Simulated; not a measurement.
## Geometry relaxation, with input and output: GdHO$_{2}$ (part 1 of 3)

GdHO$_{2}$ (P2₁/m, 8 atoms in the cell), computed with DFT r2SCAN, scalar-relativistic, plane waves, PAW, spin-polarised.

The structure derives from a Materials Project entry. Figures and captions count atoms from 1; the log counts them from 0 in places.

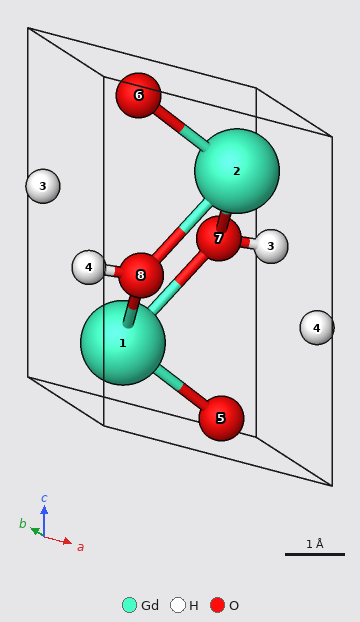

The starting structure (ball-and-stick view of the cell of the calculation, seen slightly off an axis; atoms are numbered from 1 in the order of the input). An atom can appear more than once, as a periodic image.

### Input
```yaml
crystal:
  lattice:
    - [4.35941504, 0.0, 0.0]
    - [0.0, 3.72130734, 0.0]
    - [-1.96309675, 0.0, 5.77756255]
  atoms:
    - { symbol: Gd, position: [0.3331462, 0.75, 0.19042036], spin: 7.55 }
    - { symbol: Gd, position: [0.6668538, 0.25, 0.80957964], spin: 7.55 }
    - { symbol: H, position: [0.98233113, 0.75, 0.57812956] }
    - { symbol: H, position: [0.01766887, 0.25, 0.42187044] }
    - { symbol: O, position: [0.76483481, 0.75, 0.04810269] }
    - { symbol: O, position: [0.23516519, 0.25, 0.95189731] }
    - { symbol: O, position: [0.75373005, 0.75, 0.56161168] }
    - { symbol: O, position: [0.24626995, 0.25, 0.43838832] }
basis:
  ecutwfc: 500
kpoints:
  mp_grid: { grid: [6, 6, 4] }
hamiltonian:
  xc: r2scan
scf:
  occupations: { method: gaussian, width: 0.02 }
  lower_state_search: "off"
output:
  forces: true
  stress: true
  eigenvalues: true
  populations: true
  hubbard: { sites: [{ species: Gd, l: f }] }
  write_density: true
  write_potential: true
  elf: true
  volumetric_format: npy
magnetization:
  spin_polarized: true
relax:
  adjacent_minimum: "off"
  f_tol: 0.005
  max_steps: 80
  cell: { stress_tol: 0.05 }
```

Machine: 8 threads of Arm Neoverse V2, 24 GiB of memory available, shared host.

Launch command:
```bash
dft run input.yaml --threads 8 --pin off --max-ram 14336MiB --backend cpu --events-out ev --progress --plain --runs-dir out
```

### What the program printed
```
Gd: projections on atomic orbitals take those of the free atom [Kr 4d10] 4f7 5s2 5p6 5d1 6s2, of charge +0.00 (hamiltonian.pseudopotentials.projection_atoms); the dataset's partial waves leave at most 2.5e-4 of an orbital's norm unspanned inside its sphere
Engine: dft, aarch64-unknown-linux-gnu
Pseudopotentials: kind: paw
Pseudopotential: Gd, paw, valence charge 18, recommended cutoff 500 eV (meta_gga), Gd.paw
Pseudopotential: H, paw, valence charge 1, recommended cutoff 500 eV (meta_gga), H.paw
Pseudopotential: O, paw, valence charge 6, recommended cutoff 500 eV (meta_gga), O.paw
Functional definition: r2SCAN
  parameter k0 = 0.174
  parameter k1 = 0.065
  parameter a1 = 4.9479
  exchange = r2scan_x(k0 = k0, k1 = k1, a1 = a1)
  correlation = r2scan_c
Crystal: 8 atoms, lattice volume = 93.728 Å³
Basis set: ecut = 500 eV, 2363 PW (Γ), exchange–correlation on 128×120×180 points (64 copies of the dense FFT grid, shifted against one another)
Bands: 47, of which v1, the nominal top of the filled ones, is band 31 counted from 1 (30 counted from 0)
Symmetry: 4 space group operations
Space group: P21/m (ITA 11), of the structure as read, at distance tolerance 4.5e-5 Å
Magnetic group: BNS 11.50 (UNI 57), of the structure as read, at distance tolerance 4.5e-5 Å
k-points: 56 of 144
Non-local potential: Gd, projectors of the file, l = 0: 3, l = 1: 2, l = 2: 2, l = 3: 3
Non-local potential: H, projectors of the file, l = 0: 2, l = 1: 1
Non-local potential: O, projectors of the file, l = 0: 2, l = 1: 2, l = 2: 1
PAW form: soft (Blöchl's): semilocal exchange-correlation on the pseudo side does not see the compensation charge
PAW frozen core: Gd, regenerated for the run's functional (the file was generated under x = pbe(κ = 0.804, μ = 0.2195149727645171), c = pbe(β = 0.06672455060314922))
PAW frozen core: O, regenerated for the run's functional (the file was generated under x = pbe(κ = 0.804, μ = 0.2195149727645171), c = pbe(β = 0.06672455060314922))
PAW one-centre angular grid: Gd, 2702 points (default); XC on 224 Gauss nodes
PAW one-centre angular grid: H, 302 points (default); XC on 160 Gauss nodes
PAW one-centre angular grid: O, 302 points (default); XC on 160 Gauss nodes
Initial density: superposition of atomic densities (chi_scale 0.1, normalization cell, long waves kept (reshape's long-wave potential 0.08 eV rms))
Starting moments: Σ|m| = 15.1 μB on 2 of 8 sites
Initial wavefunctions: pseudopotential atomic-orbital guess
Functional: x = r2scan, c = r2scan; τ floored in thin density (d = 2e-4 eV/Å³)
SCF iter   1: F=-20969.553989 eV  HF=-21001.121636 eV  |F-HF|=3.16e1  |Δ(HF+E_count)|=         —  Δρ=2.13e-1 (↑2.13e-1 ↓1.38e-1)  dr2=4.24e1  dr2_τ=1.33e0  dr2_m=2.19e1  M=13.367 μB ∫|m|=13.368 μB  β_m=1.00  ethr=3.10e-3  ⟨swp⟩=5.9  Hψ=18021  notcnv=0
preconditioner: auto → Kerker (q_TF=auto, 2.547 Å⁻¹)  [metal: Δε(μ)=0.003 eV  Ē_g=12.919 eV  σ=0.020 eV  W_gap=0.08  n_scr=26 (ndim 8)  ℏωp=29.2 eV  f_vac=0.000  D(μ)=27.73/eV (n_scr^D=612)]
spin=Collinear: Kerker preconditioning applied to the charge; magnetization (m = ρ↑ − ρ↓) channel mixes plain (no charge-response kernel on spin).
SCF iter   2: F=-21006.101068 eV  HF=-21000.436073 eV  |F-HF|=5.66e0  |Δ(HF+E_count)|=   6.86e-1  Δρ=1.23e-1 (↑8.24e-2 ↓1.23e-1)  dr2=5.93e0  dr2_τ=2.38e-1  dr2_m=8.21e0  M=14.000 μB ∫|m|=14.058 μB  β_m=1.00  ethr=3.10e-3  ⟨swp⟩=4.1  Hψ=13404  notcnv=0  defer=526  κ⁻¹=1.0e0(r=1)
preconditioner: auto → Resta (q_TF=auto, 2.547 Å⁻¹)  ε∞=5.5  [insulator: Δε(μ)=3.446 eV  Ē_g=13.840 eV  σ=0.020 eV  W_gap=1.00  n_scr=26 (ndim 8)  ℏωp=29.2 eV  f_vac=0.000  D(μ)=0.00/eV (n_scr^D=0)  ε∞_Penn≈5.5]
spin=Collinear: Resta preconditioning applied to the charge; magnetization (m = ρ↑ − ρ↓) channel mixes plain (no charge-response kernel on spin).
SCF iter   3: F=-21008.533372 eV  HF=-20996.514349 eV  |F-HF|=1.20e1  |Δ(HF+E_count)|=    3.92e0  Δρ=2.80e-2 (↑2.27e-2 ↓2.80e-2)  dr2=3.01e0  dr2_τ=3.08e-2  dr2_m=7.85e-2  M=14.000 μB ∫|m|=14.034 μB  β_m=1.00  ethr=3.10e-3  ⟨swp⟩=2.6  Hψ=11559  notcnv=0  defer=522  κ⁻¹=1.2e-2(r=2)
SCF iter   4: F=-21009.371286 eV  HF=-21002.869948 eV  |F-HF|=6.50e0  |Δ(HF+E_count)|=    6.36e0  Δρ=1.42e-2 (↑1.42e-2 ↓1.38e-2)  dr2=9.22e-1  dr2_τ=2.04e-2  dr2_m=1.36e-3  M=14.000 μB ∫|m|=14.013 μB  β_m=1.00  ethr=3.10e-3  ⟨swp⟩=3.1  Hψ=11206  notcnv=0  defer=523  κ⁻¹=8.5e-4(r=3)
SCF iter   5: F=-21010.237307 eV  HF=-21006.854632 eV  |F-HF|=3.38e0  |Δ(HF+E_count)|=    3.98e0  Δρ=7.15e-3 (↑7.15e-3 ↓5.78e-3)  dr2=1.46e-1  dr2_τ=7.08e-3  dr2_m=1.12e-2  M=14.000 μB ∫|m|=14.063 μB  β_m=1.00  ethr=1.49e-3  ⟨swp⟩=3.1  Hψ=11883  notcnv=0  defer=532  κ⁻¹=1.3e-4(r=4)
SCF iter   6: F=-21010.397378 eV  HF=-21008.567099 eV  |F-HF|=1.83e0  |Δ(HF+E_count)|=    1.71e0  Δρ=4.30e-3 (↑4.30e-3 ↓3.45e-3)  dr2=4.27e-2  dr2_τ=2.26e-3  dr2_m=1.78e-3  M=14.000 μB ∫|m|=14.097 μB  β_m=1.00  ethr=2.35e-4  ⟨swp⟩=3.0  Hψ=11708  notcnv=0  defer=527  κ⁻¹=5.1e-5(r=5)
SCF iter   7: F=-21010.473328 eV  HF=-21009.550194 eV  |F-HF|=9.23e-1  |Δ(HF+E_count)|=   9.83e-1  Δρ=2.78e-3 (↑2.78e-3 ↓2.41e-3)  dr2=1.13e-2  dr2_τ=1.60e-3  dr2_m=1.39e-3  M=14.000 μB ∫|m|=14.122 μB  β_m=1.20  ethr=6.89e-5  ⟨swp⟩=3.3  Hψ=11880  notcnv=0  defer=524
Mixer restart at iter 7: flushing history
spin-set hold released at iteration 7 (site moments contracting): the magnetisation degrees of freedom join the quasi-Newton model from the next iteration; the mixer history was flushed
SCF iter   8: F=-21010.510410 eV  HF=-21010.039970 eV  |F-HF|=4.70e-1  |Δ(HF+E_count)|=   4.90e-1  Δρ=1.74e-3 (↑1.64e-3 ↓1.74e-3)  dr2=5.47e-3  dr2_τ=6.03e-4  dr2_m=4.44e-4  M=14.000 μB ∫|m|=14.133 μB  β_m=1.20  ethr=1.82e-5  ⟨swp⟩=2.0  Hψ=10524  notcnv=0  defer=524  κ⁻¹=1.0e0(r=1)
SCF iter   9: F=-21010.533815 eV  HF=-21010.422003 eV  |F-HF|=1.12e-1  |Δ(HF+E_count)|=   3.82e-1  Δρ=1.03e-3 (↑8.71e-4 ↓1.03e-3)  dr2=2.33e-3  dr2_τ=1.53e-4  dr2_m=1.25e-4  M=14.000 μB ∫|m|=14.138 μB  β_m=1.20  ethr=8.83e-6  ⟨swp⟩=2.5  Hψ=10616  notcnv=0  defer=524  κ⁻¹=1.6e-1(r=2)
SCF iter  10: F=-21010.540477 eV  HF=-21010.541434 eV  |F-HF|=9.57e-4  |Δ(HF+E_count)|=   1.19e-1  Δρ=2.95e-4 (↑2.81e-4 ↓2.95e-4)  dr2=5.03e-4  dr2_τ=7.03e-6  dr2_m=5.99e-6  M=14.000 μB ∫|m|=14.144 μB  β_m=1.20  ethr=3.76e-6  ⟨swp⟩=3.0  Hψ=11678  notcnv=0  defer=524  κ⁻¹=4.8e-2(r=3)
SCF iter  11: F=-21010.539881 eV  HF=-21010.529562 eV  |F-HF|=1.03e-2  |Δ(HF+E_count)|=   1.19e-2  Δρ=2.53e-4 (↑1.74e-4 ↓2.53e-4)  dr2=1.27e-4  dr2_τ=1.39e-5  dr2_m=1.53e-5  M=14.000 μB ∫|m|=14.148 μB  β_m=1.20  ethr=8.11e-7  ⟨swp⟩=2.0  Hψ=9605  notcnv=0  defer=524  κ⁻¹=1.0e-2(r=4)
SCF iter  12: F=-21010.540475 eV  HF=-21010.536687 eV  |F-HF|=3.79e-3  |Δ(HF+E_count)|=   7.12e-3  Δρ=1.53e-4 (↑1.16e-4 ↓1.53e-4)  dr2=5.13e-5  dr2_τ=6.17e-6  dr2_m=5.16e-6  M=14.000 μB ∫|m|=14.148 μB  β_m=1.20  ethr=2.04e-7  ⟨swp⟩=2.0  Hψ=9538  notcnv=0  defer=524  κ⁻¹=3.9e-3(r=5)
SCF iter  13: F=-21010.540746 eV  HF=-21010.540735 eV  |F-HF|=1.07e-5  |Δ(HF+E_count)|=   4.05e-3  Δρ=5.08e-5 (↑4.48e-5 ↓5.08e-5)  dr2=6.45e-6  dr2_τ=1.14e-7  dr2_m=2.26e-7  M=14.000 μB ∫|m|=14.148 μB  β_m=1.20  ethr=8.28e-8  ⟨swp⟩=2.6  Hψ=10632  notcnv=0  defer=524  κ⁻¹=5.1e-4(r=6)
SCF iter  14: F=-21010.540749 eV  HF=-21010.540780 eV  |F-HF|=3.09e-5  |Δ(HF+E_count)|=   4.43e-5  Δρ=2.64e-5 (↑2.59e-5 ↓2.64e-5)  dr2=2.03e-6  dr2_τ=5.71e-8  dr2_m=1.82e-8  M=14.000 μB ∫|m|=14.148 μB  β_m=1.20  ethr=1.04e-8  ⟨swp⟩=2.0  Hψ=8222  notcnv=0  defer=524  κ⁻¹=1.6e-4(r=7)
SCF iter  15: F=-21010.540747 eV  HF=-21010.540735 eV  |F-HF|=1.24e-5  |Δ(HF+E_count)|=   4.50e-5  Δρ=1.66e-5 (↑1.24e-5 ↓1.66e-5)  dr2=6.07e-7  dr2_τ=4.40e-8  dr2_m=3.05e-8  M=14.000 μB ∫|m|=14.148 μB  β_m=1.20  ethr=3.27e-9  ⟨swp⟩=2.0  Hψ=8207  notcnv=0  defer=524  κ⁻¹=6.3e-5(r=8)
SCF iter  16: F=-21010.540749 eV  HF=-21010.540739 eV  |F-HF|=1.07e-5  |Δ(HF+E_count)|=   4.14e-6  Δρ=7.32e-6 (↑7.32e-6 ↓7.26e-6)  dr2=5.68e-8  dr2_τ=8.15e-9  dr2_m=8.94e-9  M=14.000 μB ∫|m|=14.148 μB  β_m=1.20  ethr=1.61e-10  ⟨swp⟩=17.5  Hψ=45564  notcnv=0  κ⁻¹=1.2e-5(r=8)
SCF iter  17: F=-21010.540750 eV  HF=-21010.540751 eV  |F-HF|=1.19e-6  |Δ(HF+E_count)|=   1.24e-5  Δρ=4.07e-6 (↑3.48e-6 ↓4.07e-6)  dr2=1.39e-8  dr2_τ=1.13e-9  dr2_m=2.71e-10  M=14.000 μB ∫|m|=14.148 μB  β_m=1.20  ethr=9.17e-11  ⟨swp⟩=12.0  Hψ=38696  notcnv=0  κ⁻¹=4.1e-6(r=8)
SCF iter  18: F=-21010.540750 eV  HF=-21010.540750 eV  |F-HF|=1.89e-7  |Δ(HF+E_count)|=   9.78e-7  Δρ=1.74e-6 (↑1.46e-6 ↓1.74e-6)  dr2=3.82e-9  dr2_τ=4.75e-10  dr2_m=1.01e-10  M=14.000 μB ∫|m|=14.148 μB  β_m=1.20  ethr=2.24e-11  ⟨swp⟩=9.9  Hψ=32288  notcnv=0  κ⁻¹=9.4e-6(r=8)
SCF iter  19: F=-21010.540750 eV  HF=-21010.540750 eV  |F-HF|=3.76e-8  |Δ(HF+E_count)|=   2.04e-7  Δρ=9.23e-7 (↑8.44e-7 ↓9.23e-7)  dr2=1.65e-9  dr2_τ=3.14e-11  dr2_m=2.31e-11  M=14.000 μB ∫|m|=14.148 μB  ethr=6.15e-12  ⟨swp⟩=9.7  Hψ=32825  notcnv=0
SCF 1 converged in 19 iterations: F = -21010.540750 eV  dr2 = 1.65e-9
  greatest PAW one-centre occupation: 0.992 electrons in one spin orbital (limit 2), on the Gd atom at site 1 (counted from 0), in its partial waves of l = 3
relax step   1: F+E_penalty+E_count = -21010.54074995 eV  Δ(F+E_penalty+E_count) = +0.000e0 eV  max|allowed force component| = 3.256e-1 eV/Å  Δτ_max = 0.0000 Å  P = -1.729 GPa  Ω = 93.728 Å³  (19 SCF iters, dr2 threshold 1.00e-7 eV, accepted)
Crystal: 8 atoms, lattice volume = 92.344 Å³
Basis set: ecut = 500 eV, 2345 PW (Γ), exchange–correlation on 128×120×180 points (64 copies of the dense FFT grid, shifted against one another)
Initial density: handed on by an earlier stage of this run
Starting moments: Σ|m| = 15.1 μB on 2 of 8 sites; this step starts from the density that it was given
Initial wavefunctions: those handed on with the density
iter 1 solved again at ethr=1.80e-5 eV; its pass at ethr=3.10e-3 eV (dr2=1.12e-2 eV) is discarded
```

Time and hardware: the r2SCAN cell relaxation behind this (8 atoms in its input) took 89 s of wall time on 8 threads of Arm Neoverse V2. The machine was shared with other jobs. The program was a development build.
